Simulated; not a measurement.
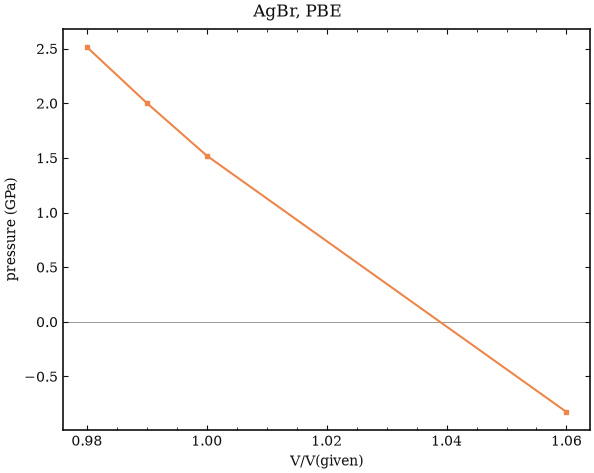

Plotted: pressure against V/V(given) for AgBr, space group Fm-3m (No. 225).

Cell as given: a = 4.081 Å, b = 4.081 Å, c = 4.081 Å, α = 60.00°, β = 60.00°, γ = 60.00°; 2 atoms.

Method: periodic Kohn-Sham DFT of a crystal at fixed atoms, scaled to the stated factor times the given cell; pressure positive in compression. Level: PBE.

- method: frozen-core PAW
- relativity: scalar
- k mesh: 7×7×7
- occupations: Fermi–Dirac
- smearing width: 0.03 eV
- wave cutoff: 420 eV
- PAW set: soft_2

V(given) is 24.04 Å³/atom.

Q: How does the pressure vary with V/V(given)?

A: It falls from 2.514 GPa at V/V(given) 0.98 to −0.825 GPa at 1.06, and changes sign near 1.04.

The computed values:

```tsv
V/V(given)	pressure (GPa)
0.98	2.514
0.99	2.002
1.00	1.520
1.06	-0.825
```

Timing: 4 timed runs behind this (inputs of 2 atoms) took 1.6 to 8.2 s of wall time each, on one thread of Intel Xeon 6975P-C (Granite Rapids). The hosts were shared with other jobs. The program was a development build.
